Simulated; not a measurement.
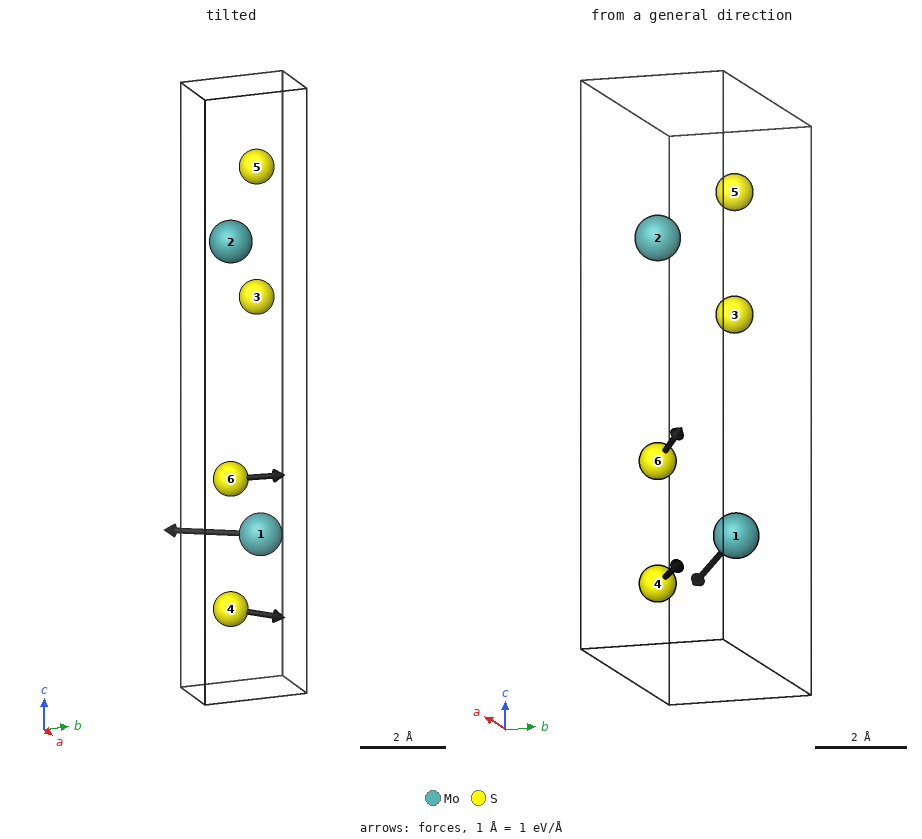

View slightly off an axis and from a general direction, drawn as a spheres-only model. The frame is the simulation cell; atoms at its boundary are shown with their periodic copies. The arrows are the computed forces on the atoms.

System: MoS₂. The numbers come from an electronic-structure code, DFT PBE, scalar-relativistic, plane waves, PAW, using 420 eV cutoff, a 12×12×2 k-point grid, Gaussian smearing of 0.05 eV, no spin polarisation.

Are the forces small enough to call this converged?

No. The atoms still feel forces of up to about 1.9 eV/Å, far above a usual threshold of 0.01 to 0.03 eV/Å.

Identify the atom with the maximum force.

Mo1, about 1.9 eV/Å.

The structure comes from a structure as deposited in the Crystallography Open Database. The cell was then strained or its atoms displaced on purpose. It was run through an electronic-structure code as a DFT input.

Timing: the PBE single point behind this (6 atoms in its input) needed 90 s of wall time on one thread of Intel Xeon at 2.5 GHz (Skylake/Cascade Lake), with a peak memory of 0.68 GiB. The host was shared with other jobs. The program was a development build.
